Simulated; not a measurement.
One cell, run at 5 values of the plane-wave cutoff (density cutoff scaled with it).
- system: Y (P6_3/mmc, 2 atoms in the cell)
- method: unnamed code, DFT, PBE, PAW with the program's default frozen-core files, scalar-relativistic; 12×12×7 k-mesh, Fermi–Dirac smearing of 0.08 eV
ΔE is the free energy less its value at the largest setting, 800 eV.
Dashed lines or grey bands mark the tolerance: 0.1 GPa.
The pressure holds the program's Pulay correction for the finite basis; without it, low cutoffs would be much further off.
Values: 300 eV, 350 eV, 500 eV, 600 eV and 800 eV.

How do the results converge (to 1 meV/atom and 0.1 GPa)?

Answer. The free energy is within 1 meV/atom of the largest setting's value from 350 eV on. It is off by +6.1 meV/atom at 300 eV. The pressure is within 0.1 GPa of the largest setting's value at every setting shown, 300 eV included. The largest deviation is 0.01 GPa. The smaller bases give higher energies, which fall towards the limit as the basis grows.

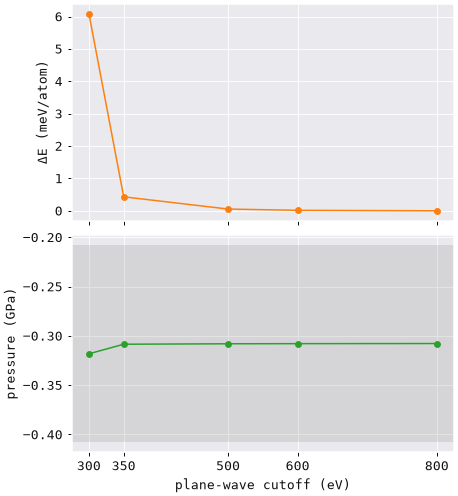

Cost: 5 timed runs behind this (inputs of 2 atoms) took 2.8 to 7.7 s of wall time each (median 4.7 s), on one thread (processor not recorded). The program was a development build.
